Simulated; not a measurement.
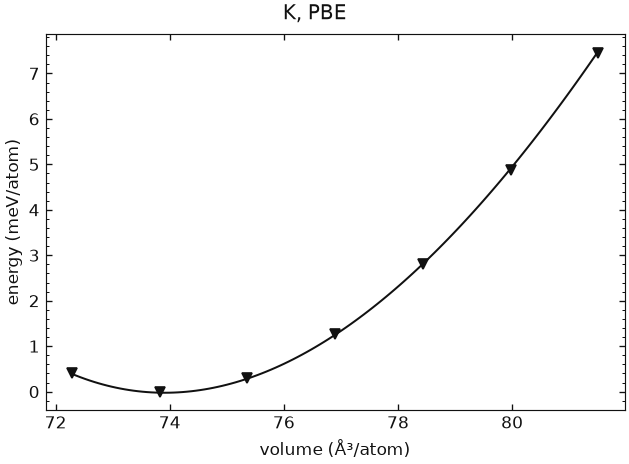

The picture above shows the energy against volume for K, space group P6_3/mmc (No. 194).

Structure:
```
K
1.0
     4.76240    0.00000    0.00000
    -2.38120    4.12436    0.00000
     0.00000    0.00000    7.82997
K
2
Direct
  0.66667 0.33333 0.75000
  0.33333 0.66667 0.25000
```

Computed with an electronic-structure code: plane-wave DFT, no spin polarisation; energies at scaled volumes of the given cell, shape and fractions fixed, counted from the fit's minimum, third-order Birch-Murnaghan fit. Level: PBE.

k mesh 7×7×4; occupations Fermi–Dirac; smearing width 0.05 eV; potentials built-in PAW; wave cutoff 420 eV; density cutoff 1680 eV.

**Give the fitted equation-of-state parameters.**

A third-order Birch–Murnaghan fit gives V0 = 73.91 Å³/atom, B0 = 3.6 GPa and B′ = 3.8.

Keep in mind: the atomic fractions, and in a volume scan the shape, are frozen while scaling, which makes layered, chain and framework solids too stiff.

The computed values:

```tsv
volume (Å³/atom)	energy (meV/atom)
72.28	0.41
73.82	0.00
75.36	0.31
76.90	1.26
78.44	2.81
79.97	4.88
81.51	7.44
```

Timing: the PBE equation of state behind this (2 atoms in its input) needed 8.7 s (wall time) on 2 threads of Arm Neoverse V2. The host was shared, so the time is rough. The program was a development build.
